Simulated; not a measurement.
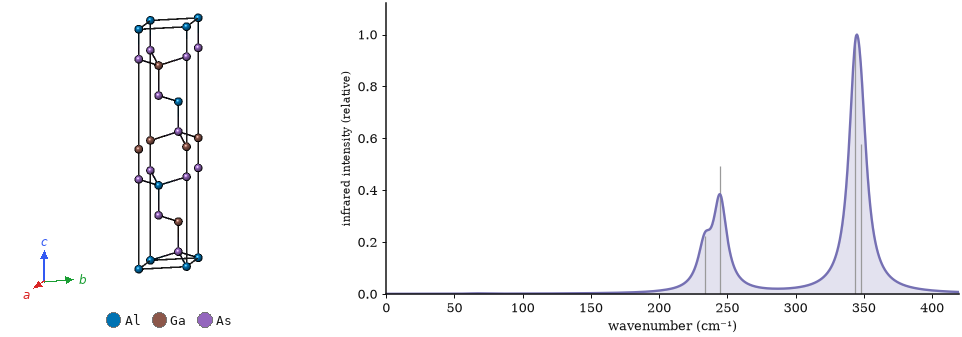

Method: infrared-active and silent optical phonons at the zone centre of an insulator with atoms at rest in the given cell, intensity summed over the level, zero macroscopic field, imaginary frequencies are negative; PAW. Level: PBE, no spin polarisation.

wave cutoff 420 eV; k mesh 12×12×12; occupations fixed; pressure 0 GPa.

The given structure:
```yaml
crystal:
  lattice:
    - [2.02869, 1.17127, 6.62358]
    - [-2.02869, 1.17127, 6.62358]
    - [0.00000, -2.34253, 6.62358]
  atoms:
    - { symbol: Al, position: [0.99973, 0.99973, 0.99973] }
    - { symbol: Ga, position: [0.50016, 0.50016, 0.50016] }
    - { symbol: As, position: [0.12465, 0.12465, 0.12465] }
    - { symbol: As, position: [0.62546, 0.62546, 0.62546] }
```

Caption: Infrared spectrum of the zone-centre phonons for AlGaAs₂, space group R3m (No. 160). Lines are broadened by Lorentzians of 12 cm⁻¹ full width; the spectrum is scaled to its strongest line. These are zero-field (TO) frequencies; inactive modes don't show. The conventional cell is drawn beside the plot.

The strongest infrared line is at 343.7 cm⁻¹, followed by 347.9 (58 % of it), 244.7 (49 % of it) and 233.4 (22 % of it).

Caveats: a crossing between the sampled k points may be missed; response not fully shown to be converged on the k mesh.

Input file:
```
crystal:
  lattice:
    - [2.0286926602, 1.1712662535, 6.6235789035]
    - [-2.0286926602, 1.1712662535, 6.6235789035]
    - [0.0, -2.342532507, 6.6235789035]
  atoms:
    - { symbol: Al, position: [0.999734901, 0.999734901, 0.999734901] }
    - { symbol: Ga, position: [0.5001568866, 0.5001568866, 0.5001568866] }
    - { symbol: As, position: [0.1246494072, 0.1246494072, 0.1246494072] }
    - { symbol: As, position: [0.6254598052, 0.6254598052, 0.6254598052] }
basis:
  ecutwfc: 420
kpoints:
  mp_grid: { grid: [12, 12, 12] }
hamiltonian:
  xc: pbe
scf:
  occupations: { method: fixed }
output:
  eigenvalues: true
phonons:
  method: dfpt
  dielectric: true
  rigid_motions: translations
  eigenvectors: true
```

Run as:
```bash
dft run input.yaml --threads 2 --pin off --max-ram 7168MiB --backend cpu --events-out ev --progress --plain --runs-dir out
```

A run of the PBE phonon calculation behind this took 26 min of wall time on 2 threads of Intel Xeon 6975P-C (Granite Rapids), with a peak memory of 5.1 GiB. The host was shared, and the program was a development build.
